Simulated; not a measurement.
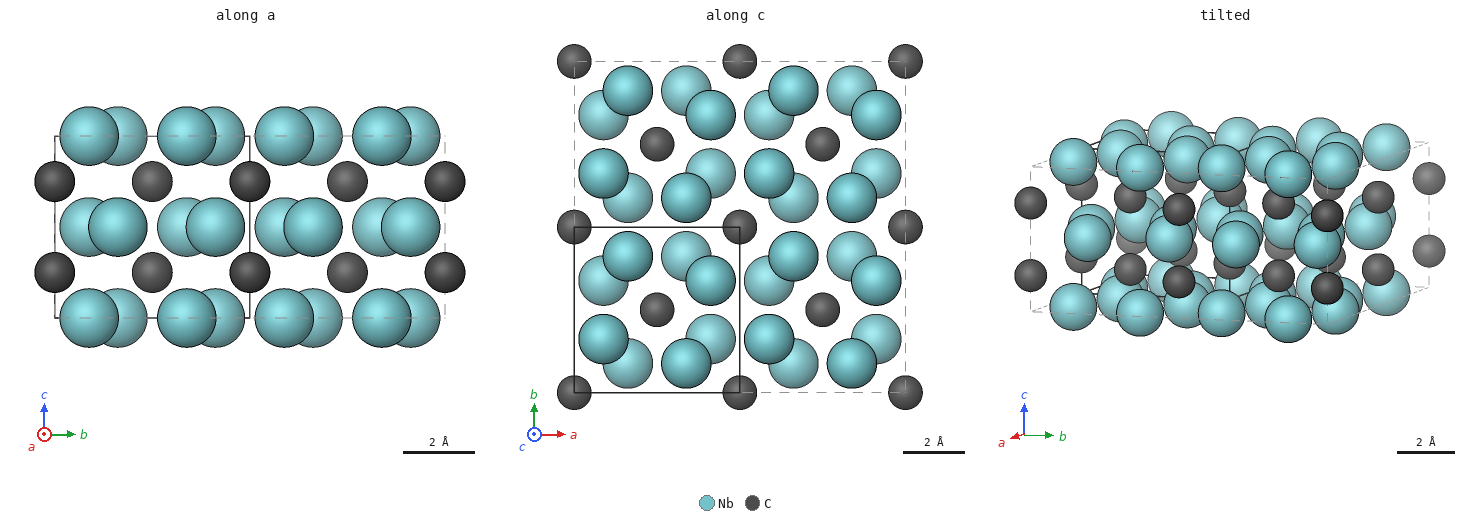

Spheres-only drawing of the structure, looking along the a axis, along the c axis and slightly off an axis. Shown are 2×2×1 repeats of the conventional unit cell, one of them outlined in solid lines.

Characterise what is shown.

Its composition is Nb₂C. It is body-centred tetragonal, space group I4/mcm (No. 140). It has 12 atoms to the cell (8 Nb, 4 C). The neighbours of Nb are seven Nb and four C (about 2.8 to 2.9 Å to Nb, 2.4 Å to C). Each C has eight Nb at about 2.4 Å. Not all metal-metal contacts are counted.

The cell started as a structure listed in the Materials Project, with elements exchanged, so it need not be a known form of the compound. The geometry comes from a coarse first relaxation with DFT PBE, scalar-relativistic, plane waves, PAW.

Run time: the PBE cell relaxation behind this (6 atoms in its input) took 41 s (wall time) on one thread of AMD EPYC (Zen 3), with a peak memory of 0.41 GiB. The host was shared with other jobs. The program was a development build.
